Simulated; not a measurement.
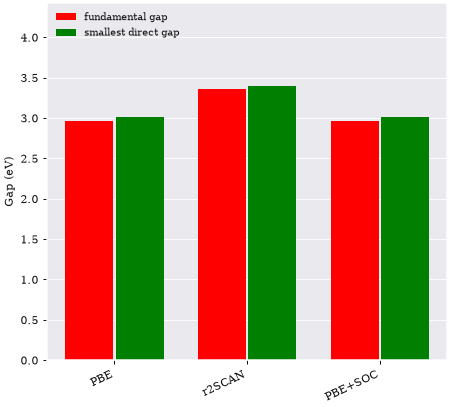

Gaps of La₂TiZnO₆, space group P2_1/c, 20 atoms in the cell, at several levels of theory on one cell (plane waves and PAW; edges over the mesh and the special points).

Question: How does the gap depend on the level, and does its kind change?

Answer: In rising order: PBE+SOC 2.96 eV, PBE 2.96 eV and r2SCAN 3.36 eV. It is indirect at every level.

Cost: 3 timed runs behind this (inputs of 20 atoms) needed 13 to 44 s of wall time each, on one NVIDIA H100 GPU, with 2 threads of AMD EPYC 7R13 (Zen 3). The hosts were shared, and the program was a development build.
